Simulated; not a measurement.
Al₂O₃

Input

```
crystal:
  lattice:
    - [2.7582, 0.0, 0.0]
    - [-1.3791, 2.3886712687, 0.0]
    - [0.0, 0.0, 7.2517]
  atoms:
    - { symbol: Al, position: [0.0, 0.0, 0.1965910739] }
    - { symbol: Al, position: [0.0, 0.0, 0.8034089261] }
    - { symbol: O, position: [0.3333333333, 0.6666666667, 0.2931479054] }
    - { symbol: O, position: [0.6666666667, 0.3333333333, 0.0] }
    - { symbol: O, position: [0.3333333333, 0.6666666667, 0.7068520946] }
basis:
  ecutwfc: 520.0
kpoints:
  mp_grid: { grid: [9, 9, 4] }
hamiltonian:
  xc: lda
  dispersion: d3bj
scf:
  occupations: { method: gaussian, width: 0.05 }
output:
  forces: true
  stress: true
  eigenvalues: true
  write_density: true
  write_potential: true
  elf: true
  volumetric_format: npy
```

Launched as:

```sh
dft run input.yaml --threads 1 --pin off --max-ram 2048MiB --backend cpu --events-out ev --progress --plain --runs-dir out
```

Below, planes, directions and counts refer to the conventional cell (a = 2.76 Å, b = 2.76 Å, c = 7.25 Å, α = 90.00°, β = 90.00°, γ = 120.00°).

Space group P-6m2; a cell that goes back to a database of computed crystals (as listed there, or changed since), not necessarily the ambient phase; not relaxed (largest force 1.0 eV/Å); computed pressure about 5 GPa in this cell.

The calculation used an electronic-structure code, DFT LDA+D3(BJ), scalar-relativistic, plane waves, PAW.

> Predict the valence pseudo-density and electron localisation function between the atoms.

Al–O (1.74 Å): ρ is about 0.83 e/Å³ halfway; the ELF peaks at about 0.85 in the valence shell of O, 0.6 Å from its nucleus, and is about 0.80 at the midpoint.

> Metal or insulator at this level of theory?

It is gapped, with a Kohn–Sham gap of 5.5 eV on the k-point mesh, an upper bound to the gap of this method.

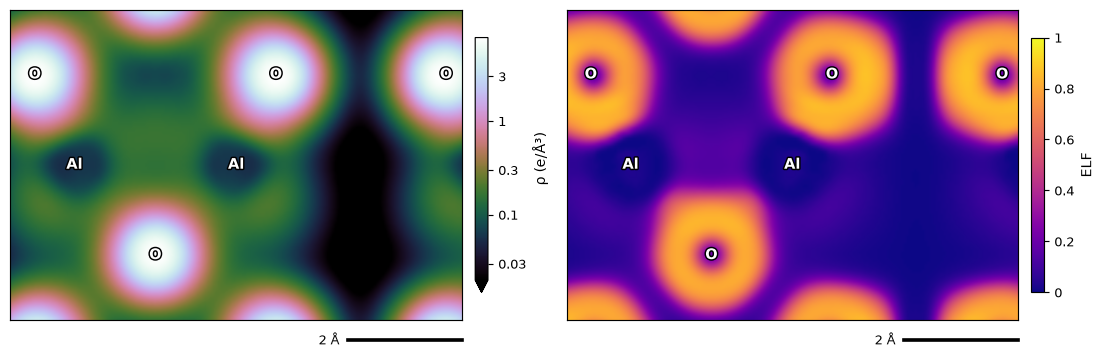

Computed valence pseudo-density and electron localisation function on the (110) plane of the conventional cell, in this order. 

The density is the valence pseudo-density of a PAW calculation; it isn't the true density close to the nuclei.

The LDA+D3(BJ) single point behind this (5 atoms in its input) took 5.2 s of wall time on one thread of Intel Xeon Platinum 8259CL (Skylake/Cascade Lake), with a peak memory of 0.4 GiB. The host was shared, so the time is rough. The program was a development build.
